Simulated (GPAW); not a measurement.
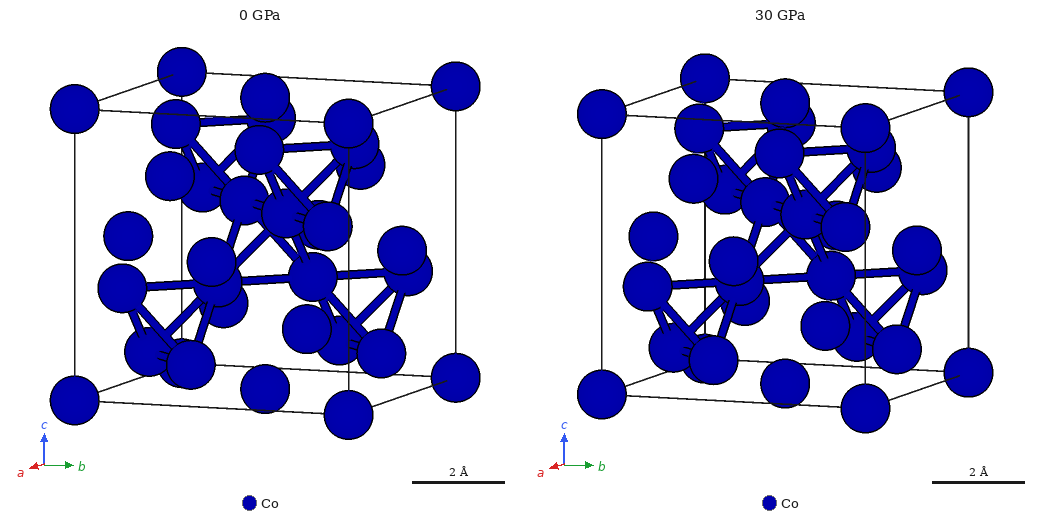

Co, space group Fd-3m (No. 227), relaxed (cell and atoms) under a series of hydrostatic pressures; the conventional cell is drawn at the lowest and the highest, to one scale (sticks follow a distance rule). The start was a structure listed in the Materials Project. This isn't the form of Co at room conditions, which is hcp.

Alike in all runs: GPAW 26.7.0; functional PBEsol; potentials PAW data sets generated in the run's folder for this functional; cutoff 600 eV; k mesh 5 × 5 × 5 on the run's cell of 6 atoms; occupations fermi-dirac, width 0.05 eV; collinear spin, ferromagnetic start; no spin-orbit coupling.

```tsv
pressure (GPa)	volume (Å³/atom)	a (Å)	moment (μB/atom)
0.0	11.072	6.429	1.76
1.9	10.975	6.410	1.75
4.9	10.834	6.383	1.73
10.3	?	?	?
19.9	10.217	6.259	1.62
30.0	9.863	6.186	1.49
```

### Fit a third-order Birch-Murnaghan equation to the rows given and use it to fill in the volume that is left out.

The fit gives V0 = 11.07 Å³/atom, B0 = 223 GPa and B0′ = 2.7, which puts the volume at 10.3 GPa at 10.60 Å³/atom. The run gave volume 10.596 Å³/atom; a 6.335 Å; moment 1.70 μB/atom.

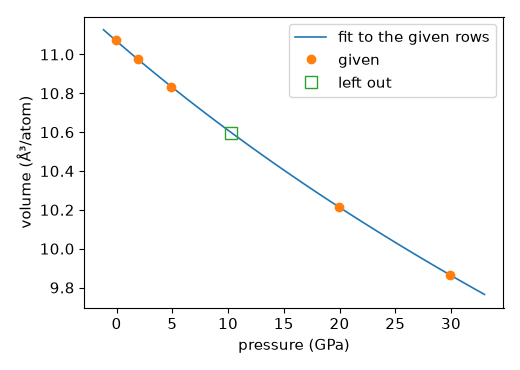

Volume against pressure, with the fit. The structure was kept in its own symmetry, so a change to another phase within this range wouldn't be seen.

Caveat: each step starts from the last one's moments, so a moment once lost doesn't come back; the grids may change between steps.

Time and hardware: 6 timed runs behind this (PBEsol cell relaxation; inputs of 6 atoms) took 3.4 to 5.5 min of wall time each (median 4 min), on one thread of Arm Neoverse V2. The hosts were shared, so the times are rough.
